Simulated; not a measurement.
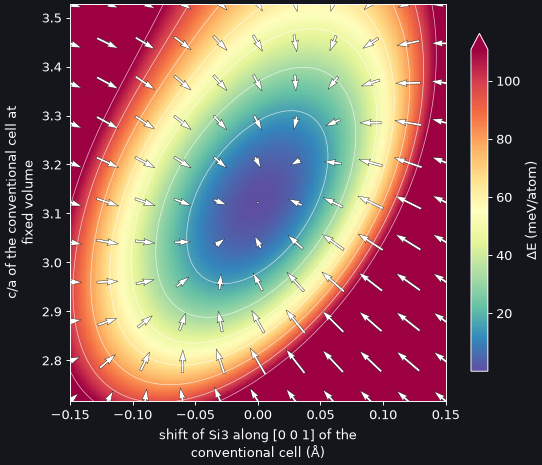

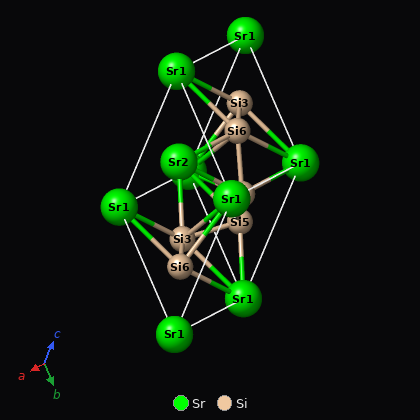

Energy landscape of SrSi₂ (I4_1/amd, No. 141; 6 atoms in the cell). The energy is mapped over a free internal coordinate and the cell. Coordinates scanned: (1) shift of Si3 along [0 0 1] of the conventional cell, Cartesian (0 0 1), its symmetry partners moved as symmetry demands (measured in the relaxed cell); (2) c/a of the conventional cell at fixed volume. Nothing is relaxed (all other coordinates fixed). Grid: 11 × 11 points. Points are written as (first, second). Energies: meV/atom, counted from the lowest grid point. Computed with DFT PBEsol, scalar-relativistic, plane waves, PAW. Settings: cutoff 420 eV, k-mesh 12×12×12, gaussian smearing 0.15 eV, no spin polarisation.

The picture shows a smooth colour map with a few white contour lines, arrows along the force (downhill), their lengths compressed, one colour for all values above the top of the scale. Between grid points the surface is interpolated. The second picture is the structure at the lowest point

Summarise what can be read from the map.

Answer. The lowest grid point is at (0.00 Å, 3.123). No other kind of well shows on this grid. The highest grid point, (0.15 Å, 2.717), lies 692 meV/atom above the lowest. Round the minimum the valley is somewhat tilted: raising the first coordinate shifts the best value of the second coordinate upwards (coupling k₁₂/√(k₁₁k₂₂) about −0.5).

The input of one point:

```yaml
crystal:
  lattice:
    - [-2.1960308048, 2.1960308048, 6.8576640737]
    - [2.1960308048, -2.1960308048, 6.8576640737]
    - [2.1960308048, 2.1960308048, -6.8576640737]
  atoms:
    - { symbol: Sr, position: [0.0, 0.0, 0.0] }
    - { symbol: Sr, position: [0.75, 0.25, 0.5] }
    - { symbol: Si, position: [0.4153542414, 0.4153542414, 0.0] }
    - { symbol: Si, position: [0.1653542414, 0.6653542414, 0.5] }
    - { symbol: Si, position: [0.3346457586, 0.8346457586, 0.5] }
    - { symbol: Si, position: [0.5846457586, 0.5846457586, 0.0] }
basis:
  ecutwfc: 420
kpoints:
  mp_grid: { grid: [12, 12, 12] }
hamiltonian:
  xc: pbesol
scf:
  occupations: { method: gaussian, width: 0.15 }
output:
  forces: true
  stress: true
  eigenvalues: true
```

Time for the 121 points that were run: 6.5 min on 4 threads of AMD EPYC 9R45 96-Core Processor (Zen 5), on a shared host.
